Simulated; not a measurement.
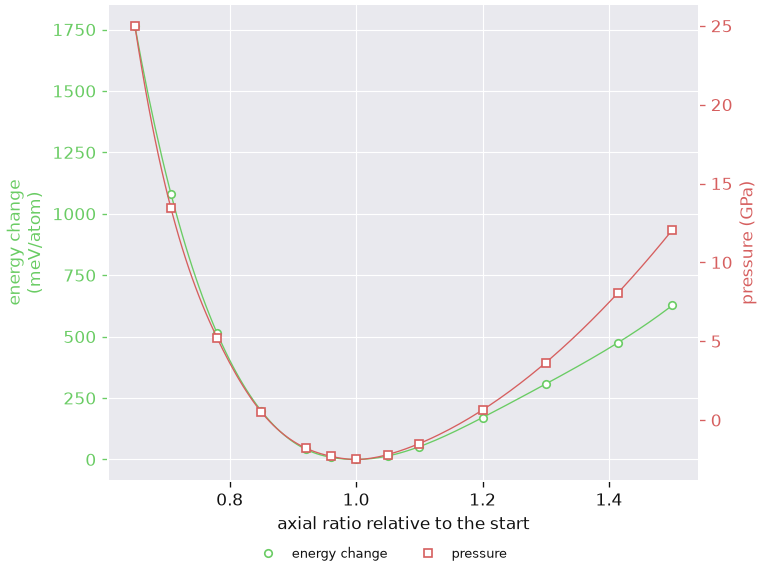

The picture above shows the energy change and pressure against relative axial ratio for Sb, space group Pm-3m (No. 221).

The given structure:
```yaml
crystal:
  lattice:
    - [3.16000, 0.00000, 0.00000]
    - [0.00000, 3.16000, 0.00000]
    - [0.00000, 0.00000, 3.16000]
  atoms:
    - { symbol: Sb, position: [0.00000, 0.00000, 0.00000] }
```

Computed with an electronic-structure code: deformation of a crystal at fixed volume, lengths along the axis scaled against those across it, fractional coordinates fixed, by plane-wave density functional theory with PAW datasets, free energies less that of the undisturbed cell, pressure positive in compression; scalar-relativistic. Level: PBE, no spin polarisation.

- wave cutoff: 420 eV
- k mesh: 16×16×16
- occupations: Gaussian
- smearing width: 0.15 eV
- k shift: (0, 0, 0) (mesh steps)
- start: as given
- path: tetragonal
- axis direction: (0, 0, 1) (Cartesian unit vector)

> Where does the curve of the energy change have its lowest point?

The lowest computed point is at relative axial ratio 1.000 (0 meV/atom).

> How does the pressure vary with relative axial ratio?

It goes from 25.0 GPa at relative axial ratio 0.650 to 12.0 GPa at 1.500, not monotonically, with a low of −2.5 GPa at 1.000, and changes sign near 0.87 and 1.17.

Keep in mind: reference crystal is not relaxed.

The computed values:

```tsv
axial ratio relative to the start	energy change (meV/atom)	pressure (GPa)
0.650	1765	25.0
0.707	1082	13.4
0.780	514	5.2
0.850	197	0.5
0.920	42	-1.8
0.960	9	-2.3
1.000	0	-2.5
1.050	14	-2.2
1.100	52	-1.5
1.200	171	0.6
1.300	307	3.6
1.414	475	8.1
1.500	627	12.0
```

Run times: 13 of the runs behind this (PBE single point) took 2.6 to 6.9 s of wall time each (median 6.1 s), on one thread (processor not recorded). The program was a development build.
